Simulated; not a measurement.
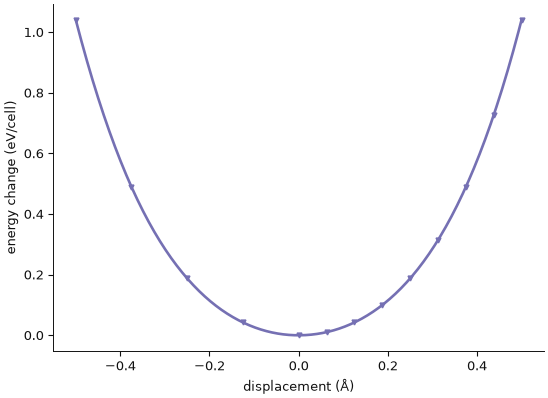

Plotted: energy change against displacement for Ca₃GeN, space group Pm-3m (No. 221).

Structure:
```xyz
5
Lattice="4.7573 0.0000 0.0000 0.0000 4.7573 0.0000 0.0000 0.0000 4.7573" Properties=species:S:1:pos:R:3 pbc="T T T"
Ca    0.0000    2.3786    2.3786
Ca    2.3786    0.0000    2.3786
Ca    2.3786    2.3786    0.0000
Ge    0.0000    0.0000    0.0000
N     2.3786    2.3786    2.3786
```

Calculation: all atoms of one element of a crystal moved along a line, all else fixed, by plane-wave density functional theory with PAW datasets, free energies less that of the undisturbed cell, pressure positive in compression; scalar-relativistic. Level: PBEsol, no spin polarisation.

wave cutoff 420 eV; k mesh 10×10×10; occupations Gaussian; smearing width 0.15 eV; k shift (0, 0, 0) (mesh steps); start as given; moved element N; direction (1, 0, 0) (Cartesian unit vector).

The points at displacement −0.375, −0.125, 0.25 and 0.5 follow from computed ones by symmetry.

From this curve and the settings, what does the calculation give for the force along the direction (sum over moved atoms) and pressure at the same points?

The force along the direction (sum over moved atoms) falls from 5.7 eV/Å at displacement −0.5000 Å to −5.7 eV/Å at 0.5000 Å, and changes sign near 0.00 Å. The pressure goes from 3.170 GPa at displacement −0.5000 Å to 3.170 GPa at 0.5000 Å, not monotonically, with a low of −0.080 GPa at 0.0000 Å.

| displacement (Å) | force along the direction (sum over moved atoms) (eV/Å) | pressure (GPa) |
| --- | --- | --- |
| −0.5000 | 5.7 | 3.170 |
| −0.3750 | 3.3 | 1.522 |
| −0.2500 | 1.7 | 0.547 |
| −0.1250 | 0.7 | 0.062 |
| 0.0000 | 0.0 | −0.080 |
| 0.0625 | −0.3 | −0.045 |
| 0.1250 | −0.7 | 0.062 |
| 0.1875 | −1.1 | 0.254 |
| 0.2500 | −1.7 | 0.547 |
| 0.3125 | −2.4 | 0.962 |
| 0.3750 | −3.3 | 1.522 |
| 0.4375 | −4.4 | 2.251 |
| 0.5000 | −5.7 | 3.170 |

Limits of the calculation: no spin polarisation, a magnetic state may lie lower; reference crystal is not relaxed.

Time and hardware: 9 of the runs behind this (PBEsol single point; inputs of 5 atoms) took 12 to 46 s of wall time each (median 33 s), on one thread of Arm Neoverse V1 or Arm Neoverse V2. Launch command: `dft run input.yaml --threads 1 --pin off --max-ram 2560MiB --backend cpu --events-out ev --progress --plain --runs-dir out`. The hosts were shared, so the times are rough. The program was a development build.
